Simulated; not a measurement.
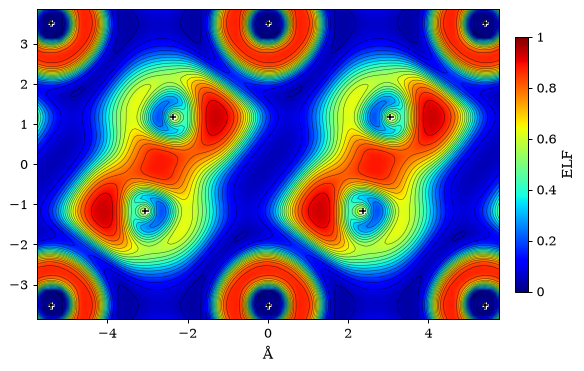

The electron localisation function on a plane through atoms (crosses mark nuclei in the plane).

All numbers below come from Kohn-Sham DFT of a periodic cell, PBE, built-in PAW.

Candidates:
A. Si₂Ni, a = 5.41 Å, b = 5.41 Å, c = 5.41 Å, α = 90.00°, β = 90.00°, γ = 90.00°. Space group Fm-3m; computed pressure about 4 GPa in this cell; the program warned that a starting moment wasn't kept; spin-polarised, but the moments vanished.
B. BaSi₂, a = 4.06 Å, b = 4.06 Å, c = 5.41 Å, α = 90.00°, β = 90.00°, γ = 120.00°. Space group P-3m1; a cell that goes back to a database of computed crystals (as listed there, or changed since), not necessarily the ambient phase.

> Which candidate gave the map?

Candidate B: BaSi₂ on the (110) plane of the conventional cell, which holds Ba and Si. Si–Si (2.45 Å): the ELF peaks at about 0.90 between the atoms. Ba–Si (3.33 Å): the ELF peaks at about 0.80 in the valence shell of Si, 1.0 Å from its nucleus, and drops to about 0.15 between the two atoms.

Of two timed runs behind this (PBE single point; inputs of 3 atoms), the shorter took 0.67 s of wall time and the longer 1.1 s, on 2 threads of AMD EPYC 9R45 (Zen 5). The hosts were shared, and the program was a development build.
